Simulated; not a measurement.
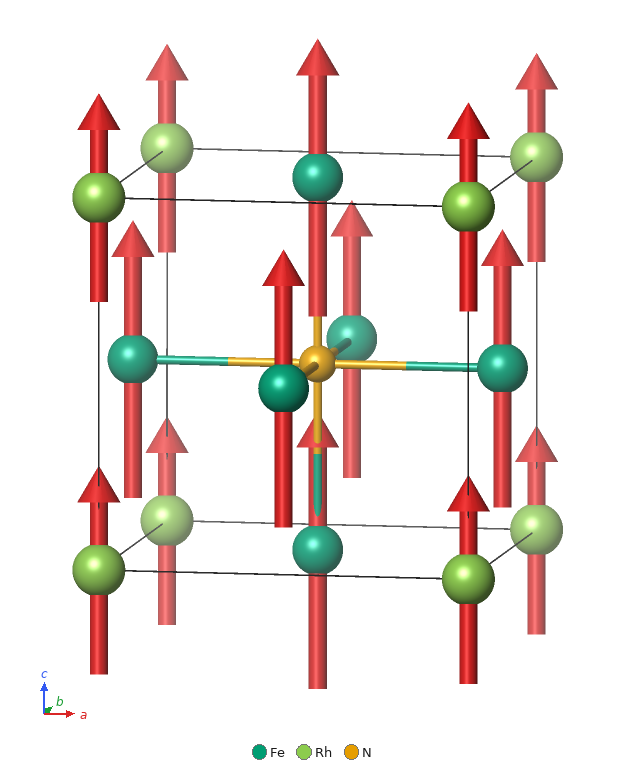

We look at a ball-and-stick model of the crystal slightly off an axis. Lines trace the edges of the simulation cell. Arrows are the site magnetic moments above 0.25 μB (those induced on non-metal atoms are left out); longer means larger, and red and blue are up and down (without spin-orbit coupling the axis itself is arbitrary).

This is the state reached for Fe3RhN. Calculation details: unnamed code, DFT PBEsol, scalar-relativistic, plane waves, PAW; a basis cut at 420 eV, k-grid 10×10×10, Gaussian smearing of 0.1 eV, collinear spins.

Which kind of magnetic order is this?

Answer. Ferromagnetic (within this cell). Site moments: 3 Fe +2.6 μB and 1 Rh +1.0 μB. The net spin moment of the whole cell is 9.2 μB, including what lies between the atoms and on sites without an arrow.

The initial geometry was a structure listed in the Materials Project. The cell was then strained or its atoms displaced on purpose. A calculation with the program used it as input.

At this level of theory the cell isn't at rest (stretched, at -23 GPa), so its distances can differ from those at equilibrium, the more so the softer the solid, and its magnetic state may change on relaxation.

Run time: the PBEsol single point behind this (5 atoms in its input) needed 45 s of wall time on one thread of AMD EPYC 7R43 (Zen 3), with a peak memory of 0.62 GiB. Launch command: `dft run input.yaml --threads 1 --pin off --max-ram 2560MiB --backend cpu --events-out ev --progress --plain --runs-dir out`. The host was shared, and the program was a development build.
